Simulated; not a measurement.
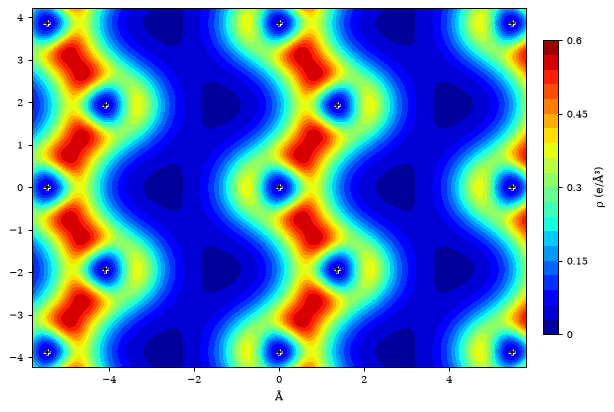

The valence electron density on a plane through atoms (crosses mark nuclei in the plane).

Method: DFT PBE, scalar-relativistic, plane waves, PAW.

Candidates:
A. Si, a = 5.47 Å, b = 5.47 Å, c = 5.47 Å, α = 90.00°, β = 90.00°, γ = 90.00°. Space group Fd-3m; a cell that goes back to a database of computed crystals (as listed there, or changed since), not necessarily the ambient phase.
B. Au, a = 4.21 Å, b = 5.96 Å, c = 2.97 Å, α = 59.82°, β = 135.66°, γ = 90.00°. Space group C2/m; a structure from a database of computed crystals, not necessarily the ambient phase; changed on purpose from its base cell (band edges of the strained film's bulk).

Which candidate gave the map?

Candidate A: Si on the (110) plane of the conventional cell, which holds Si. Si–Si (2.37 Å): ρ at the midpoint is about 0.56 e/Å³.

Wall-clock times with 2 atoms in the input: PBE cell relaxation, 2.1 s; PBE single point, 14 s. They ran on 4 threads of Arm Neoverse N1. Each time covers all that its run computed. The hosts were shared, so the times are rough. The program was a development build.
